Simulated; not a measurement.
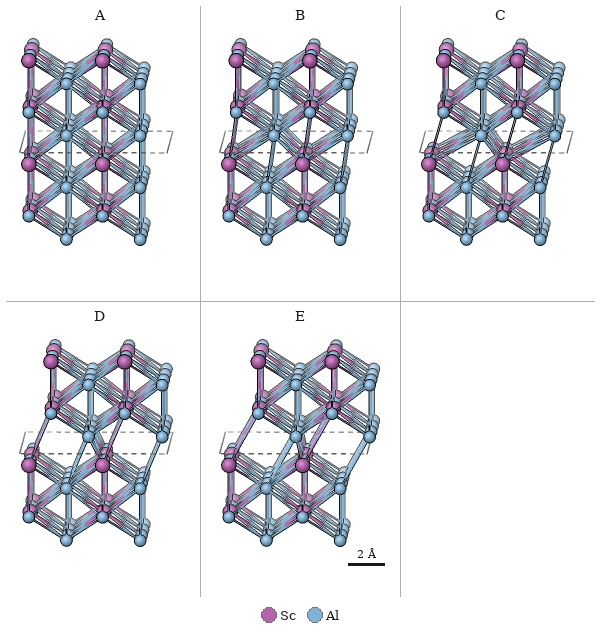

A scan of solid ScAl$_{3}$ (Pm-3m) along one coordinate. Style: ball-and-stick. Shown: the layers on both sides of the dashed plane, from the side, nearly along that plane.

Computed with DFT PBE, scalar-relativistic, plane waves, PAW. Set-up: plane-wave cutoff 420 eV; k-point mesh 11 × 8 × 4; occupations gaussian; smearing width 0.15 eV; no spin polarisation. Energies (free energies at the smearing named) are counted from the relaxed crystal.

> What is being scanned?

The crystal above a cut along the (1 1 0) plane of the conventional cell (between a plane of Al/Sc below and one of Al above, 1.45 Å apart) is slid rigidly by fractions of an in-plane lattice vector 4.11 Å long (a generalised stacking fault). In the frames the slip is 0.00 (A), 0.10 (B), 0.20 (C), 0.30 (D), 0.40 (E). One cut stands in each cell, which starts 11.6 Å high; nothing is relaxed, and the dashed outline marks the cut. Their energies are 0 mJ/m², 385 mJ/m², 1612 mJ/m², 3608 mJ/m², 5646 mJ/m².

Run times: 5 of the runs behind this (PBE single point; inputs of 16 atoms) took 59 s to 1.9 min of wall time each (median 78 s), on 2 threads of Arm Neoverse V1. The hosts were shared, and the program was a development build.
